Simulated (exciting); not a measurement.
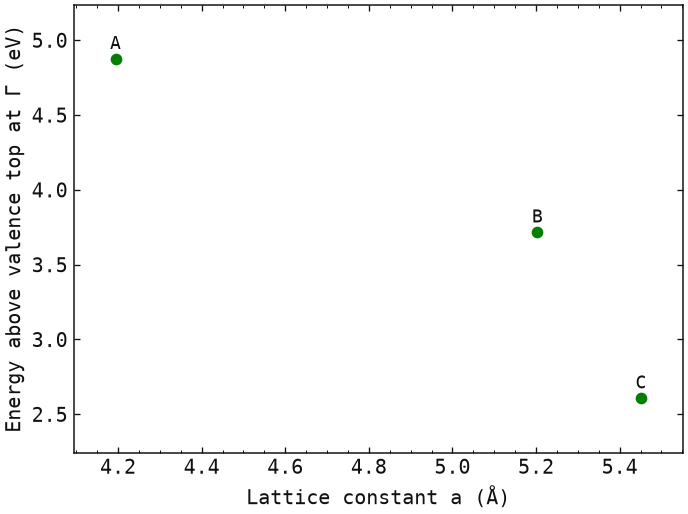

Lowest conduction level at Γ, counted from the valence-band top at Γ, for three rocksalt crystals against the lattice constant, each in its database cell. All by exciting with PBE, without spin-orbit coupling, no moments; potentials: all-electron LAPW+lo, shipped species files, valence relativity iora*.

> Which letter is which compound? They are MgS, MgSe and MgO.

A is MgO; B is MgS; C is MgSe.

> How does the value at Γ change from O to Se?

MgO 4.87, MgS 3.71 and MgSe 2.61 eV: it falls at each step to the heavier element.

| compound | a (Å) | k mesh | Γ (eV) | smallest gap found (eV) |
| --- | --- | --- | --- | --- |
| MgO | 4.194 | 11×11×11 | 4.87 | 4.87 |
| MgS | 5.203 | 6×6×6 | 3.71 | 2.79 |
| MgSe | 5.451 | 8×8×8 | 2.61 | 1.82 |

LDA, GGA and most meta-GGA functionals understate gaps. MgO: the cell is a database's computed one. MgSe: spin-orbit coupling is left out, which matters for Se. The cells aren't all at rest for this functional, so they lie at different pressures. In MgS and MgSe the smallest gap lies off the points plotted.

Wall-clock times with 2 atoms in the input: PBE band structure, 86 s; PBE single point (2 runs), 38 s to 2.3 min each. They ran on one thread of Arm Neoverse V2. Launch command: `OMP_NUM_THREADS=1 exciting_smp`. The times give a sense of scale, and aren't a controlled comparison. The hosts were shared with other jobs.
